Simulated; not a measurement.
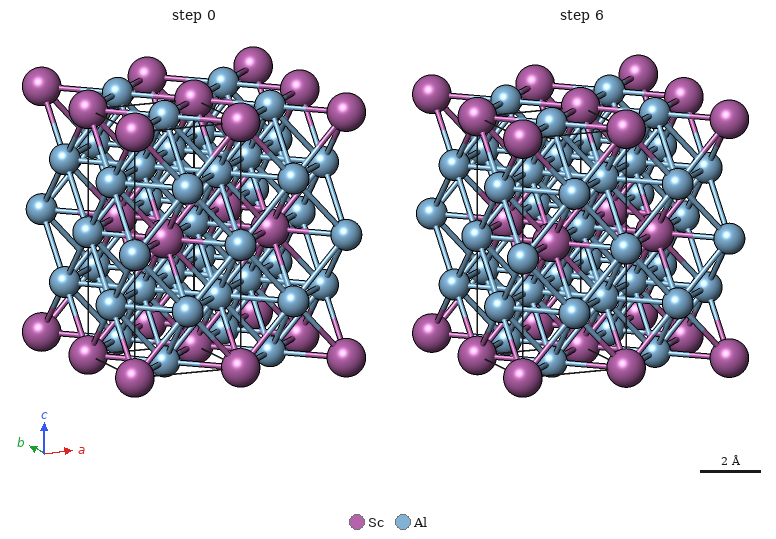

The structure of solid ScAl₃ (set up in I4/mmm) before (left) and after (right) a relaxation, at one scale.

A ball-and-stick model of the conventional cell (2 times the calculation's cell), repeated 2 × 2 × 1 with one cell outlined, seen slightly off an axis. Lengths and directions refer to the drawn axes.

Case: relaxed at 22 GPa.

Computed with DFT PBEsol, scalar-relativistic, plane waves, PAW. Set-up: plane-wave cutoff 420 eV; k-point mesh 16 × 16 × 16; occupations fermi dirac; smearing width 0.15 eV; target pressure 22 GPa; no spin polarisation; cell and atoms relaxed; force threshold 0.001 eV/Å; at most 60 steps.

### Describe what moved and what it gained.

The run was cut off at its time limit before it had confirmed the relaxation, so the last structure need not be the relaxed one. The atoms keep their places relative to the cell (all moves are under 0.005 Å). The volume changes by −7.2 %, with a = b 3.865 → 3.775 Å (−2.3 %), c 8.415 → 8.186 Å (−2.7 %). Near-neighbour distances that change, for instance: Al–Al 2.857 → 2.784 Å, Al–Sc 2.857 → 2.784 Å, Al–Sc 2.733 → 2.669 Å, Al–Al 2.733 → 2.669 Å. The space group stays I4/mmm (No. 139). Over 5 accepted moves (6 points after the start) the energy rises by 0.458 eV per cell of the calculation. With the target pressure of 22 GPa, the enthalpy E + pV changes by −0.164 eV per cell of the calculation. All forces vanish by symmetry, so only the cell relaxes. The pressure goes from 11.00 to 22.00 GPa. At 1 point the geometry stayed and the basis and grid were re-selected for the new cell (energy shift of 1.1 meV per cell of the calculation at most each time). The run took 3.3 min on 1 thread of AMD EPYC 7R43 64-Core Processor (Zen 3), on a shared host, peak memory 0.66 GiB.
